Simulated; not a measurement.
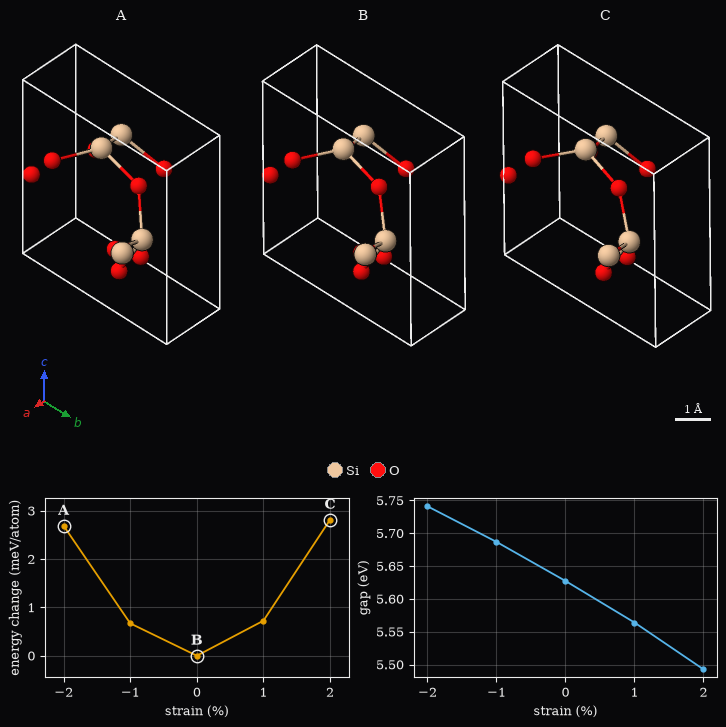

Members of a series of calculations on a crystal of SiO2 (set up in Ama2), marked on the first curve. The picture is a ball-and-stick view of the cell of the calculation, seen slightly off an axis.

Theory: DFT LDA, scalar-relativistic, plane waves, PAW. Settings: plane-wave cutoff 420 eV; k-point mesh 4 × 6 × 6; occupations gaussian; smearing width 0.02 eV; no spin polarisation.

Q: Which kind of strain is it, and how does the structure respond?

A: Biaxial strain in the a–b plane, c and atoms relaxed. A (strain −2.0 %): energy change 2.7 meV/atom, volume 14.39 Å³ per atom, gap 5.74 eV. B (strain 0.0 %): energy change 0.0 meV/atom, volume 14.94 Å³ per atom, gap 5.63 eV. C (strain 2.0 %): energy change 2.8 meV/atom, volume 15.59 Å³ per atom, gap 5.49 eV. The rest compares A with C. The volume changes by +8.4 %, with a 8.088 → 8.418 Å (+4.1 %), b 4.933 → 5.135 Å (+4.1 %), c 5.051 → 5.037 Å (−0.3 %), α 121.1° → 120.8°. 

Time and hardware: 5 of the runs behind this (inputs of 12 atoms) took 5.7 s to 2.3 min of wall time each (median 92 s), on 2 threads of Intel Xeon 6975P-C (Granite Rapids). The hosts were shared, and the program was a development build.
